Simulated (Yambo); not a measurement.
System: wurtzite AlN, space group P6_3mc, 4 atoms in the cell; a = 3.113 Å, c = 4.981 Å (hexagonal axes). Starting point: PBE, PseudoDojo 0.4.1 SR PBE standard, no spin polarisation, no spin-orbit coupling, 6×6×4 k mesh, 1143 eV cutoff, fixed occupations (Yambo). Many-body step: HF with cutoff of exchange and Vxc 84 Ry.

In PBE the smallest gap over these k points is 4.22 eV, with direct gaps of 4.22 eV at Γ, 6.48 eV at M and 6.69 eV at L.

What does HF give?

Over the k points that were corrected, the smallest gap goes from 4.22 eV in PBE (direct at Γ) to 12.56 eV in HF (direct at Γ), a change of +8.34 eV (+197 %). Counted from the valence top, the lowest empty level moves by +8.34 eV at Γ, +8.60 eV at M and +8.49 eV at L; over the 24 points that were corrected the shifts run from +8.34 to +9.21 eV: a spread of 0.87 eV on a mean of 8.71 eV, so one scissor shift doesn't describe this level. Only two empty levels a point were corrected, so a higher one could drop under them. The top filled level also moves against the valence top, by −0.83 eV at K.

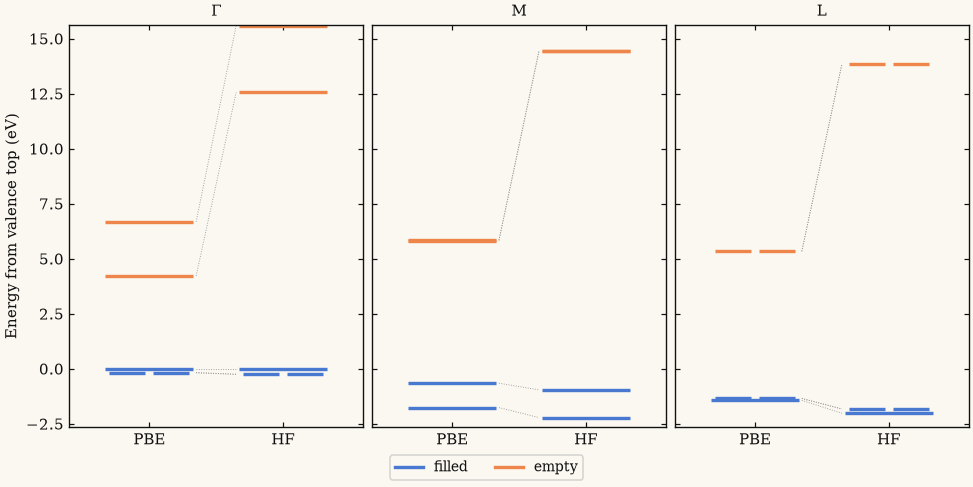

Levels at Γ, M and L in PBE and in HF, each set counted from its own valence top. Only the states that were corrected are drawn, so degenerate partners can be missing.

| k point | PBE direct gap (eV) | HF direct gap (eV) |
| --- | --- | --- |
| Γ | 4.22 | 12.55 |
| M | 6.48 | 15.39 |
| L | 6.69 | 15.65 |

Hartree-Fock has no screening and overstates gaps by far. The k mesh is thin for exact exchange.

The Yambo run behind this (4 atoms in its input) needed 31 s of wall time on one thread of Arm Neoverse V2. The host was shared, so the time is rough. The ground-state run before it isn't counted.
